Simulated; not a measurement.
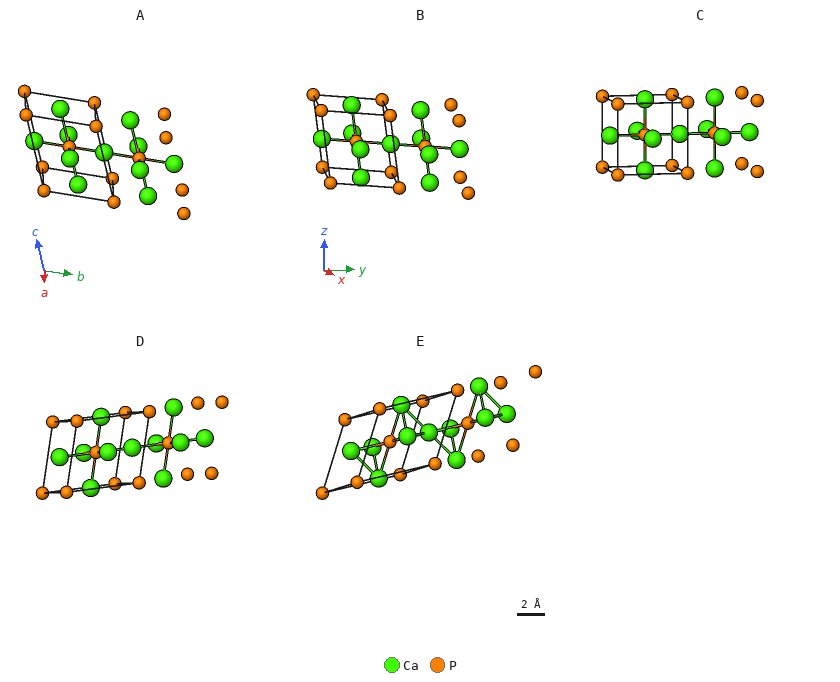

Frames of a one-coordinate scan of crystalline Ca3P2 (Pm-3m). x, y and z are the Cartesian axes of the input. A ball-and-stick model of the cell of the calculation, repeated 1 × 2 × 1 with one cell outlined, seen slightly off an axis.

Level of theory: DFT LDA, scalar-relativistic, plane waves, PAW. Settings: plane-wave cutoff 420 eV; k-point mesh 8 × 8 × 8; occupations gaussian; smearing width 0.03 eV; no spin polarisation. Energies (free energies at the smearing named) are counted from the cell as listed in its source, which wasn't relaxed.

### Which coordinate changes from frame to frame?

The ratio of the cell's length along [111] to its lengths across, counted as 1 for the reference, is changed at fixed volume (a trigonal path), with the atoms kept at their fractional coordinates. In the frames the relative ratio is 0.50 (A), 0.71 (B), 1.00 (C), 1.41 (D), 2.00 (E). Their energies are 458 meV/atom, 247 meV/atom, 0 meV/atom, 190 meV/atom, 662 meV/atom.

Cost: 5 of the runs behind this (LDA single point; inputs of 5 atoms) took 14 to 28 s of wall time each (median 27 s), on one thread (processor not recorded). The program was a development build.
